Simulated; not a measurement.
BP (space group P6_3mc, No. 186). Coordinates: the input geometry of an electronic-structure calculation (not necessarily at equilibrium).

Space group P6_3mc (No. 186). a = 3.191 Å, b = 3.191 Å, c = 5.295 Å, α = 90.00°, β = 90.00°, γ = 120.00°
```tsv
atom	site	symmetry	x	y	z
B	2b	3m.	0.6667	0.3333	0.5004
P	2b	3m.	0.6667	0.3333	0.8746
```

Describe the stacking along c, with columns A (0, 0), B (1/3, 2/3), C (2/3, 1/3) of the hexagonal mesh.

B(B) – P(B) – B(C) – P(C) (four layers in 5.30 Å).

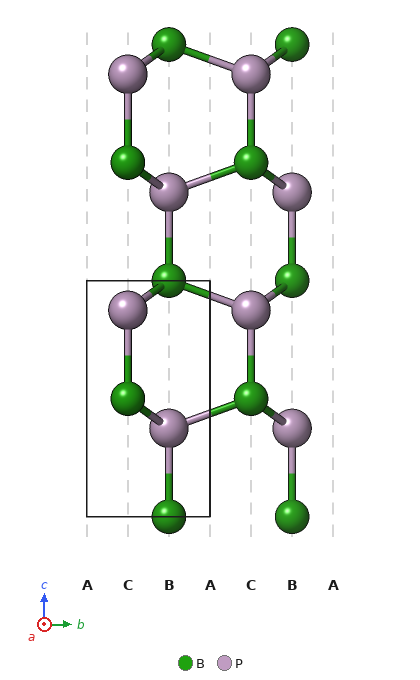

Projection along an edge of the hexagonal mesh, stacking direction c upwards. The dashed lines mark the three columns A (0, 0), B (1/3, 2/3) and C (2/3, 1/3). The sequence starts with the first layer at or above the cell's origin.

Time and hardware: the HSE06 single point behind this (4 atoms in its input) needed 9.1 s on 4 threads of Arm Neoverse N1, with a peak memory of 0.64 GiB. The host was shared with other jobs. The program was a development build.
